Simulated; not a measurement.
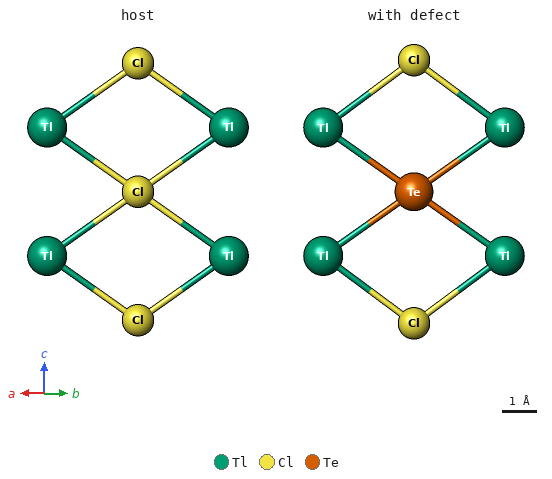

Left: perfect TlCl. Right: the same region with one point defect, after relaxing the atoms in a supercell of 32 sites. A ball-and-stick model of the atoms within 5.4 Å of one point, in a slice 4.2 Å thick across the line of sight, seen along [110].

Method: DFT, PBE, plane-wave PAW, default files, scalar-relativistic. Settings: plane-wave cutoff 420 eV; k-point mesh 2 × 2 × 2; occupations fermi dirac; smearing width 0.01 eV; no spin polarisation. A uniform background neutralises the charged cell. The axes drawn are those of the host's conventional cell.

What kind of defect was made?

A chlorine atom is replaced by tellurium.

The charge state of the cell is −1.

How does the lattice respond?

In the host the Cl atom has 8 Tl at 3.32 Å, 6 Cl at 3.84 Å; the Te atom ends with 8 Tl at 3.32 Å, 6 Cl at 3.93 Å. Of the host's atoms, a chlorine atom moves furthest from its site, by 0.09 Å. Relaxing the atoms from the host's sites lowers the energy by 0.08 eV.

Limits of the set-up: the cell is charged, on a uniform background, and energies carry no finite-size correction.

Run time: the run behind this (32 atoms in its input) took 1.9 min of wall time on one thread of Arm Neoverse V1. Launch command: `dft run input.yaml --threads 1 --pin off --max-ram 3072MiB --backend cpu --events-out ev --progress --plain --runs-dir out`. The machine was shared, and the program was a development build.
